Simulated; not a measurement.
## TiFe: 5 runs along one coordinate

System: TiFe (Pm-3m, 2 atoms in the cell).
Method: Kohn-Sham DFT of a periodic cell, PBEsol, built-in PAW, spin-polarised.

The 5 runs differ only in the geometry, by an even scaling of the cell at fixed fractional positions. The structure derives from an entry of the Crystallography Open Database.

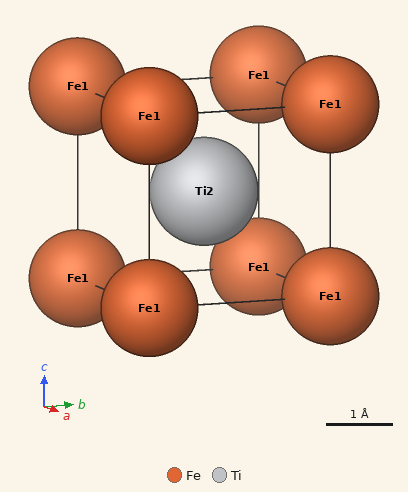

Figure 1. The structure of run 3 (spheres-only view of the cell of the calculation, seen slightly off an axis; atoms are numbered from 1 in the order of the input).

## Input of run 3
```yaml
crystal:
  lattice:
    - [2.9560262438, 0.0, 0.0]
    - [0.0, 2.9560262438, 0.0]
    - [0.0, 0.0, 2.9560262438]
  atoms:
    - { symbol: Fe, position: [0.0, 0.0, 0.0], spin: 3.0 }
    - { symbol: Ti, position: [0.5, 0.5, 0.5], spin: 1.0 }
hamiltonian:
  xc: pbesol
  pseudopotentials: { kind: paw }
magnetization:
  spin_polarized: true
kpoints:
  mp_grid: { grid: [9, 9, 9] }
scf:
  occupations: { method: fermi_dirac, width: 0.05 }
output:
  forces: true
  stress: true
  eigenvalues: true
```

Command:
```bash
dft run input.yaml --threads 2 --pin off --max-ram 5632MiB --backend cpu --events-out ev --progress --plain --runs-dir out
```

Run 2 differs from it as follows:
```diff
-    - [2.9560262438, 0.0, 0.0]
-    - [0.0, 2.9560262438, 0.0]
-    - [0.0, 0.0, 2.9560262438]
+    - [2.9357788533, 0.0, 0.0]
+    - [0.0, 2.9357788533, 0.0]
+    - [0.0, 0.0, 2.9357788533]
```

## Results, with one run withheld

```tsv
run	volume per atom (Å³)	free energy per atom, from the lowest run given (meV)	pressure (GPa)
1	12.388	0.00	0.21
2	12.651	?	?
3	12.915	12.96	−7.81
4	13.179	28.67	−11.22
5	13.706	75.52	−17.05
```

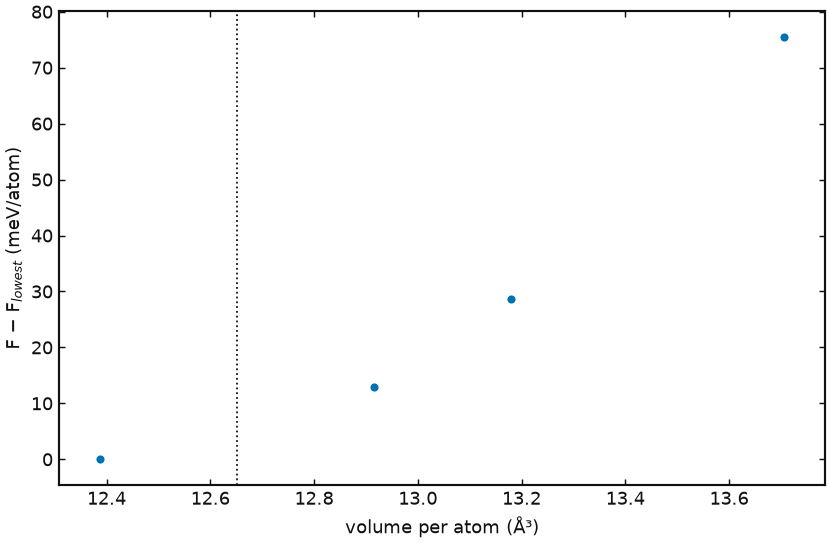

Figure 2. Free energy per atom of the runs given; the dotted line marks run 2.

Fit the runs given and predict run 2.

A quadratic polynomial in V^(−2/3) (the Birch–Murnaghan form), fitted to the 4 runs given, misses them by at most 0.01 meV per atom. With x = V^(−2/3) − 0.18057 Å⁻², it reads F = 19.261 − 6331.3 x + 5.2009e+05 x² (meV per atom). At run 2 it gives 3.17 meV per atom, and the run itself gives 3.18. The slope of the fit gives a pressure −dF/dV of −4.00 GPa there, and the run prints −4.01 GPa. The fit has its minimum at 12.400 Å³ per atom, where V d²F/dV² gives 208 GPa: the bulk modulus at this level, since symmetry fixes the shape and the positions.

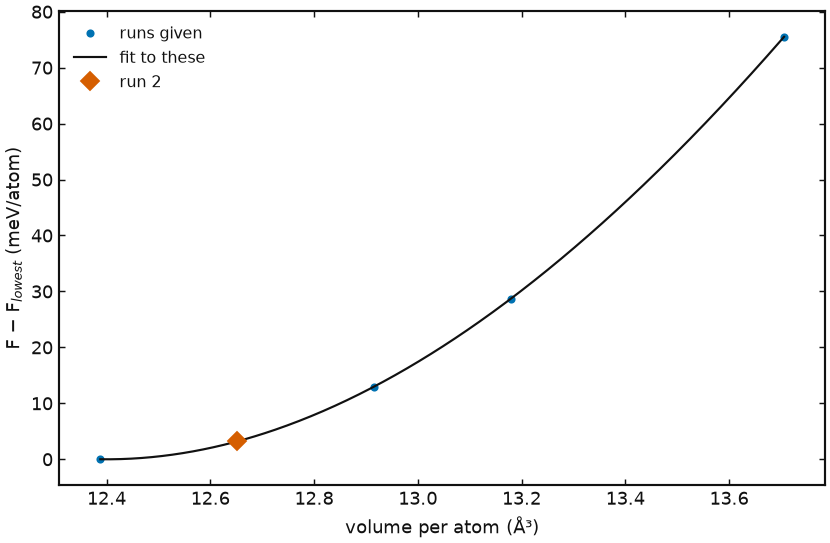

Figure 3. The fit and the withheld run.

## Output, shortened to warnings, some set-up lines, iterations and results (run 2)
```
WARN: the starting moments were not kept: the SCF closed with an absolute magnetisation of 2.0e-6 μB, where they sum to 4 μB in size (2 sites). That is at most 0.1 of that sum. Measured as dr2_m measures the in/out step, that magnetisation stands 2.1e-12 eV from none, at or under the dr2_threshold of 1.0e-7 eV: it is no larger than a step whose dr2_m would equal this threshold. The system may …
Basis set: ecut = 420 eV, 485 PW (Γ), exchange–correlation on 40×40×40 points (8 copies of the dense FFT grid, shifted against one another)
Symmetry: 48 space group operations
k-points: 35 of 729
Initial density: superposition of atomic densities (chi_scale 0.1, normalization cell)
[...]
SCF iter   1: F=—  HF=-6925.369245 eV  |F-HF|=—  |Δ(HF+E_count)|=         —  Δρ=2.68e-1 (↑2.68e-1 ↓1.61e-1)  dr2=2.98e0  dr2_m=1.02e1  M=0.042 μB ∫|m|=0.425 μB  β_m=0.30  …
SCF iter   2: F=—  HF=-6923.643710 eV  |F-HF|=—  |Δ(HF+E_count)|=    1.73e0  Δρ=1.66e-1 (↑1.66e-1 ↓1.44e-1)  dr2=8.23e-1  dr2_m=5.34e0  M=0.023 μB ∫|m|=0.342 μB  β_m=0.62  …
SCF iter   3: F=—  HF=-6925.898220 eV  |F-HF|=—  |Δ(HF+E_count)|=    2.25e0  Δρ=1.63e-1 (↑1.63e-1 ↓1.19e-1)  dr2=1.74e1  dr2_m=1.35e-1  M=0.014 μB ∫|m|=0.175 μB  β_m=0.43  …
SCF iter   4: F=—  HF=-6923.611373 eV  |F-HF|=—  |Δ(HF+E_count)|=    2.29e0  Δρ=1.15e-2 (↑4.26e-3 ↓1.15e-2)  dr2=3.21e-2  dr2_m=5.40e-3  M=-0.005 μB ∫|m|=0.143 μB  β_m=0.49  …
SCF iter   5: F=—  HF=-6923.670656 eV  |F-HF|=—  |Δ(HF+E_count)|=   5.93e-2  Δρ=8.47e-3 (↑3.13e-3 ↓8.47e-3)  dr2=2.49e-2  dr2_m=2.36e-3  M=-0.005 μB ∫|m|=0.099 μB  β_m=0.74  …
SCF iter   6: F=—  HF=-6923.692113 eV  |F-HF|=—  |Δ(HF+E_count)|=   2.15e-2  Δρ=1.68e-3 (↑6.27e-4 ↓1.68e-3)  dr2=4.28e-4  dr2_m=2.48e-4  M=-0.001 μB ∫|m|=0.032 μB  β_m=0.84  …
SCF iter   7: F=—  HF=-6923.692132 eV  |F-HF|=—  |Δ(HF+E_count)|=   1.93e-5  Δρ=1.38e-3 (↑1.38e-3 ↓4.85e-4)  dr2=5.77e-4  dr2_m=7.21e-5  M=-0.001 μB ∫|m|=0.014 μB  β_m=0.92  …
SCF iter   8: F=—  HF=-6923.692135 eV  |F-HF|=—  |Δ(HF+E_count)|=   2.73e-6  Δρ=5.40e-4 (↑5.40e-4 ↓3.51e-4)  dr2=7.52e-5  dr2_m=3.39e-5  M=-0.000 μB ∫|m|=0.008 μB  β_m=0.80  …
SCF iter   9: F=—  HF=-6923.692123 eV  |F-HF|=—  |Δ(HF+E_count)|=   1.18e-5  Δρ=1.13e-4 (↑1.13e-4 ↓6.50e-5)  dr2=1.91e-6  dr2_m=1.66e-6  M=-0.000 μB ∫|m|=0.002 μB  β_m=0.83  …
SCF iter  10: F=—  HF=-6923.692124 eV  |F-HF|=—  |Δ(HF+E_count)|=   5.44e-7  Δρ=1.66e-5 (↑1.66e-5 ↓7.79e-6)  dr2=6.10e-8  dr2_m=2.24e-8  M=-0.000 μB ∫|m|=0.000 μB  β_m=0.91  …
SCF iter  11: F=—  HF=-6923.692124 eV  |F-HF|=—  |Δ(HF+E_count)|=   8.83e-8  Δρ=4.54e-6 (↑4.54e-6 ↓3.21e-6)  dr2=1.17e-8  dr2_m=2.27e-10  M=-0.000 μB ∫|m|=0.000 μB  β_m=0.88  …
SCF iter  12: F=—  HF=-6923.692124 eV  |F-HF|=—  |Δ(HF+E_count)|=   3.06e-9  Δρ=8.57e-7 (↑8.57e-7 ↓7.08e-7)  dr2=5.49e-10  dr2_m=2.54e-12  M=0.000 μB ∫|m|=0.000 μB  β_m=0.88  …
SCF iter  13: F=-6923.692124 eV  HF=-6923.692124 eV  |F-HF|=7.55e-11  |Δ(HF+E_count)|=  8.37e-11  Δρ=2.87e-7 (↑2.43e-7 ↓2.87e-7)  dr2=7.74e-11  dr2_m=2.52e-13  M=-0.000 μB …
SCF 1 converged in 13 iterations: F = -6923.692124 eV  dr2 = 7.74e-11
WARN: the starting moments were not kept: the SCF closed with an absolute magnetisation of 2.0e-6 μB, where they sum to 4 μB in size (2 sites). That is at most 0.1 of that sum. Measured as dr2_m measures the in/out step, that magnetisation stands 2.1e-12 eV from none, at or under the dr2_threshold …
SCF converged after 13 iterations
Magnetization: -0.0000 μB (14.0000 up, 14.0000 down)
Absolute magnetization: 0.0000 μB (∫|ρ↑−ρ↓|, with the PAW one-centre terms)
Spin contamination: 0.0000 ħ² per cell (⟨S²⟩ above its minimum at these occupations)
Per-site moments (μB) at R_I (Å): [(9.848853174193763e-7, 1.0487643650760166), (-7.132776927871082e-7, 1.0487643650760166)]
Free energy (F): -6923.692124 eV
Harris-Foulkes:  -6923.692124 eV  (|F-HF|=7.55e-11)
Internal energy: -6923.686750 eV  (E = F + TS)
E sigma→0 (E₀):  -6923.689437 eV
Entropy (-TS):   -0.005374 eV (-2.687 meV/atom)
Fermi energy:    17.658224 eV
--- Per-component energies (eV) ---
  E_band       = -332.750331
  E_kinetic    = 630.978045
  E_local      = -2890.758011  (includes V_loc(G=0)·N_el)
  E_nonlocal   = 223.517541
  E_hartree    = 1223.109197
  E_xc         = -216.526691
  E_vxc        = -276.542902  (∫ρ·V_xc dr)
  E_paw        = -2355.792312  (= ΣΔE_a)
  E_vpaw       = -466.164086  (= ΣTr[D̂ρ^β])
[...]
```

The program warns: starting moments were lost or changed.

Time and hardware: 5 timed runs behind this (PBEsol single point; inputs of 2 atoms) took 2.5 to 3 s of wall time each (median 2.5 s), on 2 threads of Arm Neoverse V1. The hosts were shared with other jobs. The program was a development build.
